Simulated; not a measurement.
# Ni: a changed input and its effect

System: Ni (Fm-3m, 1 atom in the cell).
Method of run 1: Kohn-Sham DFT of a periodic cell, PBEsol with D4, all-electron LAPW, scalar-relativistic, spin-polarised.

The structure derives from a Materials Project entry. Text and figures count atoms from 1; the logs count them from 0 in places.

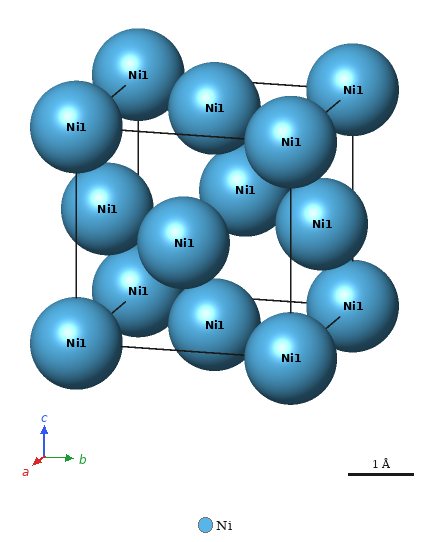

**Figure 1.** The starting structure (spheres-only view of the cell 4 times as large as that of the calculation, set on its symmetry axes, seen slightly off an axis; atoms are numbered from 1 in the order of the input). An atom can appear more than once, as a periodic image.

**The input, run 1**
```yaml
crystal:
  lattice:
    - [0.0, 1.737572933, 1.737572933]
    - [1.737572933, 0.0, 1.737572933]
    - [1.737572933, 1.737572933, 0.0]
  atoms:
    - { symbol: Ni, position: [0.0, 0.0, 0.0], spin: 1.0 }
kpoints:
  mp_grid: { grid: [13, 13, 13] }
scf:
  occupations: { method: fermi_dirac, width: 0.05 }
hamiltonian:
  xc: pbesol
  dispersion: d4
  pseudopotentials: { kind: all_electron, lapw: { basis_error: 0.001 } }
magnetization:
  spin_polarized: true
output:
  forces: true
  stress: true
relax:
  f_tol: 0.02
  max_steps: 60
  cell: {}
```

Command:
```bash
dft run input.yaml --threads 2 --pin off --max-ram 6144MiB --backend cpu --events-out ev --progress --plain --runs-dir out
```

Hardware: 2 threads of Arm Neoverse V2, 24 GiB of memory available, shared host.

**Output, shortened to warnings, some set-up lines, iterations and results (run 1)**
```
Basis set: ecut = 343.31665564336 eV, 169 PW (Γ), exchange–correlation at level 2
Symmetry: 48 space group operations
k-points: 84 of 2197
Initial density: superposition of atomic densities (chi_scale 0.1, normalization cell)
[...]
SCF iter   1: F=—  HF=-41348.363327 eV  |F-HF|=—  |Δ(HF+E_count)|=         —  Δρ=1.53e-2 (↑1.50e-2 ↓1.53e-2)  dr2=1.55e-3  dr2_m=2.16e-2  M=0.699 μB ∫|m|=0.763 μB  β_m=0.30  …
SCF iter   2: F=—  HF=-41348.397089 eV  |F-HF|=—  |Δ(HF+E_count)|=         —  Δρ=1.42e-2 (↑1.39e-2 ↓1.42e-2)  dr2=8.06e-4  dr2_m=1.87e-2  M=0.638 μB ∫|m|=0.690 μB  β_m=0.30  …
SCF iter   3: F=—  HF=-41348.399327 eV  |F-HF|=—  |Δ(HF+E_count)|=   2.24e-3  Δρ=9.94e-3 (↑9.85e-3 ↓9.94e-3)  dr2=3.59e-4  dr2_m=9.29e-3  M=0.636 μB ∫|m|=0.693 μB  β_m=0.64  …
SCF iter   4: F=—  HF=-41348.403378 eV  |F-HF|=—  |Δ(HF+E_count)|=   4.05e-3  Δρ=4.05e-4 (↑4.05e-4 ↓3.25e-4)  dr2=5.19e-6  dr2_m=1.03e-5  M=0.629 μB ∫|m|=0.703 μB  β_m=0.56  …
SCF iter   5: F=—  HF=-41348.403384 eV  |F-HF|=—  |Δ(HF+E_count)|=         —  Δρ=3.58e-4 (↑2.00e-4 ↓3.58e-4)  dr2=6.41e-6  dr2_m=4.83e-6  M=0.630 μB ∫|m|=0.705 μB  β_m=0.52  …
[... 28 lines ...]
SCF iter   1: F=—  HF=-41348.408900 eV  |F-HF|=—  |Δ(HF+E_count)|=         —  Δρ=1.03e-6 (↑1.03e-6 ↓7.64e-7)  dr2=1.31e-10  dr2_m=1.99e-12  M=0.628 μB ∫|m|=0.703 μB  β_m=0.65 …
SCF iter   2: F=—  HF=-41348.408900 eV  |F-HF|=—  |Δ(HF+E_count)|=   1.09e-8  Δρ=4.64e-7 (↑3.50e-7 ↓4.64e-7)  dr2=2.46e-11  dr2_m=2.15e-12  M=0.628 μB ∫|m|=0.703 μB  β_m=0.48 …
SCF iter   3: F=-41348.408900 eV  HF=-41348.408900 eV  |F-HF|=1.31e-8  |Δ(HF+E_count)|=   8.90e-9  Δρ=2.34e-6 (↑1.65e-6 ↓2.34e-6)  dr2=6.96e-10  dr2_m=3.30e-11  M=0.628 μB …
SCF 5 converged in 3 iterations: F = -41348.408900 eV  dr2 = 6.96e-10
relax step   5: F+E_penalty+E_count = -41348.40890008 eV  Δ(F+E_penalty+E_count) = -2.743e-7 eV  max|allowed force component| = 0.000e0 eV/Å  Δτ_max = 0.0000 Å  P = -0.003 …
basis re-selected at this cell: Δ(F+E_penalty+E_count) = -2.743e-7 eV, ΔP = -0.002 GPa vs the last step (what re-selecting the basis moved, after the strain that the cell walked since its last selection, with what the two solves' SCF thresholds leave and, on support functions, any second-order …
SCF converged after 3 iterations
Magnetization: 0.6278 μB (9.3139 up, 8.6861 down)
Absolute magnetization: 0.7027 μB (∫|ρ↑−ρ↓|)
Spin contamination: 0.0053 ħ² per cell (⟨S²⟩ above its minimum at these occupations)
Per-site moments (μB) at R_I (Å): [(0.6539779237327163, 1.1811682525552964)]
Free energy (F): -41348.408900 eV
Harris-Foulkes:  -41348.408900 eV  (|F-HF|=1.31e-8)
Internal energy: -41348.396553 eV  (E = F + TS)
E sigma→0 (E₀):  -41348.402727 eV
Entropy (-TS):   -0.012347 eV (-12.347 meV/atom)
Fermi energy:    19.616845 eV
--- Per-component energies (eV) ---
  E_band       = -259.633250
  E_kinetic    = 42006.465607
  E_xc         = -1695.732941
  E_electrostatic = -81658.851832  (all electrons and nuclei)
  E_disp       = -0.277388  (pairwise vdW)
  E_smearing   = -0.012347  (= −TS)
  E_closure    = 0.000000  (closes the sum)
  E_atoms      = -41340.345444  (free atoms, spherical and without spin; not in F)
  Σ components = -41348.408900   (vs F -41348.408900, Δ=0.00e0)
  Basis errors (estimates in eV, not in F): energy 2.4e-4 per atom: plane waves 2.2e-4 (1.2e-4 summed), levels above the bands 3.9e-178, relativity 5.2e-9, radial functions 1.6e-5, core shells 1.3e-9; eigenvalues (radial functions only) 2.1e-6; not estimated: angular momenta, meshes, grids; target …
--- Forces (eV/Å), atoms counted from 1 ---
  atom   1  Ni     0.00000000     0.00000000     0.00000000
  max |Σ_I F_I| component: 1.85e-32 eV/Å
--- Stress (GPa, compression-positive) ---
       -0.003007       0.000000       0.000000
        0.000000      -0.003007      -0.000000
        0.000000      -0.000000      -0.003007
  P = ⅓ Tr σ = -0.0030 GPa (-0.030 kbar)
--- Relaxed structure (4 steps of the walk, 4 accepted, 1 SCFs on fresh bases) ---
  F+E_penalty+E_count = -41348.40890008 eV   max|allowed force component| = 0.000e0 eV/Å   (the final SCF, on the basis selected at the relaxed cell)
  cell:  # Å, volume = 10.2140 Å³
    - [-3.3532922001643926e-34, 1.72208679082422, 1.72208679082422]
    - [1.72208679082422, 3.035329043033509e-36, 1.72208679082422]
[...]
```

Run 2 used a changed input.

**The two runs side by side**

| quantity | run 1 | run 2 |
| --- | --- | --- |
| outcome | converged | converged |
| free energy per atom (eV) | −41348.4089 | −41348.1335 |
| energy per atom, smearing taken to zero (eV) | −41348.4027 | −41348.1272 |
| net moment of the cell (μB) | 0.63 | 0.63 |
| absolute moment of the cell (μB) | 0.70 | 0.71 |
| pressure (GPa) | 0.00 | 0.03 |
| volume per atom (Å³) | 10.21 | 10.38 |
| largest force (eV/Å) | 0.000 | 0.000 |
| SCF iterations | 28 | 24 |
| irreducible k-points | 84 | 84 |

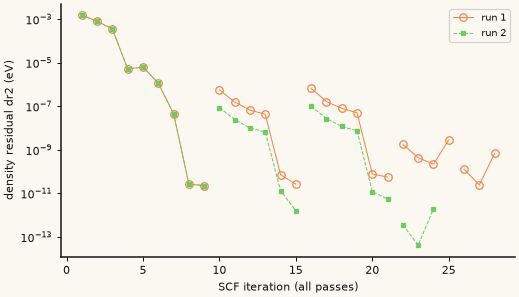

**Figure 2.** Convergence of the two runs: density residual dr2 against the SCF iteration. A break in a curve parts two SCF passes. Run 1 takes 28 iterations in all, and run 2 takes 24.

Which change of the input explains these differences?

The change (lines with − go, lines with + come):
```diff
-  dispersion: d4
-  f_tol: 0.02
+  f_tol: 0.01
```

The total energies belong to different models, so their difference says nothing on which is more stable or more accurate. The volume per atom goes from 10.21 to 10.38 Å³. The SCF takes 24 iterations over all geometry steps against 28.

**Output, shortened to warnings, some set-up lines, iterations and results (run 2)**
```
Basis set: ecut = 343.31665564304353 eV, 169 PW (Γ), exchange–correlation at level 2
Symmetry: 48 space group operations
k-points: 84 of 2197
Initial density: superposition of atomic densities (chi_scale 0.1, normalization cell)
[...]
SCF iter   1: F=—  HF=-41348.092569 eV  |F-HF|=—  |Δ(HF+E_count)|=         —  Δρ=1.53e-2 (↑1.50e-2 ↓1.53e-2)  dr2=1.55e-3  dr2_m=2.16e-2  M=0.699 μB ∫|m|=0.763 μB  β_m=0.30  …
SCF iter   2: F=—  HF=-41348.126332 eV  |F-HF|=—  |Δ(HF+E_count)|=         —  Δρ=1.42e-2 (↑1.39e-2 ↓1.42e-2)  dr2=8.06e-4  dr2_m=1.87e-2  M=0.638 μB ∫|m|=0.690 μB  β_m=0.30  …
SCF iter   3: F=—  HF=-41348.128570 eV  |F-HF|=—  |Δ(HF+E_count)|=   2.24e-3  Δρ=9.94e-3 (↑9.85e-3 ↓9.94e-3)  dr2=3.59e-4  dr2_m=9.29e-3  M=0.636 μB ∫|m|=0.693 μB  β_m=0.64  …
SCF iter   4: F=—  HF=-41348.132621 eV  |F-HF|=—  |Δ(HF+E_count)|=   4.05e-3  Δρ=4.05e-4 (↑4.05e-4 ↓3.25e-4)  dr2=5.19e-6  dr2_m=1.03e-5  M=0.629 μB ∫|m|=0.703 μB  β_m=0.56  …
SCF iter   5: F=—  HF=-41348.132627 eV  |F-HF|=—  |Δ(HF+E_count)|=         —  Δρ=3.58e-4 (↑2.00e-4 ↓3.58e-4)  dr2=6.41e-6  dr2_m=4.83e-6  M=0.630 μB ∫|m|=0.705 μB  β_m=0.52  …
[... 22 lines ...]
SCF iter   1: F=—  HF=-41348.133518 eV  |F-HF|=—  |Δ(HF+E_count)|=         —  Δρ=1.50e-7 (↑1.04e-7 ↓1.50e-7)  dr2=3.50e-13  dr2_m=1.39e-12  M=0.629 μB ∫|m|=0.706 μB  β_m=0.65 …
SCF iter   2: F=—  HF=-41348.133518 eV  |F-HF|=—  |Δ(HF+E_count)|=  8.73e-11  Δρ=9.70e-8 (↑7.49e-8 ↓9.70e-8)  dr2=4.27e-14  dr2_m=6.84e-13  M=0.629 μB ∫|m|=0.706 μB  β_m=0.65 …
SCF iter   3: F=-41348.133518 eV  HF=-41348.133518 eV  |F-HF|=7.28e-11  |Δ(HF+E_count)|=  7.28e-12  Δρ=1.17e-7 (↑8.64e-8 ↓1.17e-7)  dr2=1.94e-12  dr2_m=9.60e-14  M=0.629 μB …
SCF 4 converged in 3 iterations: F = -41348.133518 eV  dr2 = 1.94e-12
relax step   4: F+E_penalty+E_count = -41348.13351761 eV  Δ(F+E_penalty+E_count) = -1.006e-7 eV  max|allowed force component| = 0.000e0 eV/Å  Δτ_max = 0.0000 Å  P = +0.026 …
basis re-selected at this cell: Δ(F+E_penalty+E_count) = -1.006e-7 eV, ΔP = +0.000 GPa vs the last step (what re-selecting the basis moved, after the strain that the cell walked since its last selection, with what the two solves' SCF thresholds leave and, on support functions, any second-order …
SCF converged after 3 iterations
Magnetization: 0.6292 μB (9.3146 up, 8.6854 down)
Absolute magnetization: 0.7060 μB (∫|ρ↑−ρ↓|)
Spin contamination: 0.0055 ħ² per cell (⟨S²⟩ above its minimum at these occupations)
Per-site moments (μB) at R_I (Å): [(0.6558022402346353, 1.1875270631543386)]
Free energy (F): -41348.133518 eV
Harris-Foulkes:  -41348.133518 eV  (|F-HF|=7.28e-11)
Internal energy: -41348.120886 eV  (E = F + TS)
E sigma→0 (E₀):  -41348.127202 eV
Entropy (-TS):   -0.012631 eV (-12.631 meV/atom)
Fermi energy:    19.227512 eV
--- Per-component energies (eV) ---
  E_band       = -265.957698
  E_kinetic    = 42005.720176
  E_xc         = -1695.558920
  E_electrostatic = -81658.282143  (all electrons and nuclei)
  E_smearing   = -0.012631  (= −TS)
  E_closure    = 0.000000  (closes the sum)
  E_atoms      = -41340.345444  (free atoms, spherical and without spin; not in F)
  Σ components = -41348.133518   (vs F -41348.133518, Δ=0.00e0)
  Basis errors (estimates in eV, not in F): energy 2.4e-4 per atom: plane waves 2.2e-4 (1.2e-4 summed), levels above the bands 2.3e-176, relativity 5.1e-9, radial functions 1.7e-5, core shells 1.1e-9; eigenvalues (radial functions only) 2.0e-6; not estimated: angular momenta, meshes, grids; target …
--- Forces (eV/Å), atoms counted from 1 ---
  atom   1  Ni    -0.00000000     0.00000000    -0.00000000
  max |Σ_I F_I| component: 9.86e-32 eV/Å
--- Stress (GPa, compression-positive) ---
        0.026223      -0.000000       0.000000
       -0.000000       0.026223      -0.000000
        0.000000      -0.000000       0.026223
  P = ⅓ Tr σ = 0.0262 GPa (0.262 kbar)
--- Relaxed structure (3 steps of the walk, 3 accepted, 1 SCFs on fresh bases) ---
  F+E_penalty+E_count = -41348.13351761 eV   max|allowed force component| = 0.000e0 eV/Å   (the final SCF, on the basis selected at the relaxed cell)
  cell:  # Å, volume = 10.3798 Å³
    - [7.884391588010803e-35, 1.7313576323950763, 1.7313576323950763]
    - [1.7313576323950763, 4.5301041979962355e-34, 1.7313576323950763]
[...]
```
